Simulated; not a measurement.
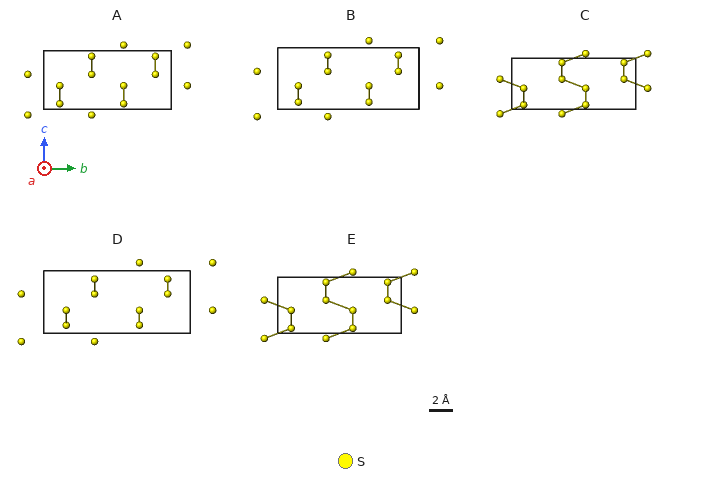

5 geometries from one relaxation of a crystal of S (a generated structure, set up in Cmce) (coarse preliminary run), in shuffled order. Style: ball-and-stick. Shown: the conventional cell (2 times the calculation's cell), along the a axis. Lengths and directions refer to the drawn axes.

Case: P → S on all its sites, cell and atoms relaxed.

These are results of an electronic-structure code, DFT r2SCAN, scalar-relativistic, plane waves, PAW, not measurements. Settings: plane-wave cutoff 500 eV; k-point mesh 6 × 6 × 4; occupations gaussian; smearing width 0.1 eV; no spin polarisation; cell and atoms relaxed; force threshold 0.05 eV/Å; at most 60 steps.

Question: Put them in the order of the run, from the start to the converged end.

Answer: C, E, A, B, D. They are steps 0, 2, 3, 6, 10, at +809 meV per atom, +545 meV per atom, +244 meV per atom, +56.3 meV per atom relative to the last. After 9 accepted moves (10 points after the start) the energy has fallen by 809 meV per atom. Largest force component: 1.6 eV/Å at the start, 0.013 eV/Å at the end. The pressure goes from 10.62 to −0.05 GPa. The SCF was repeated once at an unchanged geometry on a basis and grid sized afresh for the cell, which shifted the energy by 1.4 meV per atom at most. The largest moves relative to the cell, 0.78 Å, are those of S atoms. The drawn cell changes as follows: a 3.260 → 3.290 Å (+0.9 %), b 10.886 → 12.849 Å (+18.0 %), c 4.500 → 5.487 Å (+21.9 %); the volume changes by +45.2 %. Among the contacts that change: S–S 2.225 → 4.197 Å, S–S 2.184 → 2.102 Å. Near contacts open: S–S (2.22 → 4.20 Å). Bond angles that change, for instance: S–S–S 96.5° → 103.0°. The space group stays Cmce (No. 64).

Time and hardware: the r2SCAN cell relaxation behind this (4 atoms in its input) took 49 s on one thread of Intel Xeon 6975P-C (Granite Rapids), with a peak memory of 0.96 GiB. Launch command: `dft run input.yaml --threads 1 --pin off --max-ram 2560MiB --backend cpu --events-out ev --progress --plain --runs-dir out`. The host was shared, and the program was a development build.
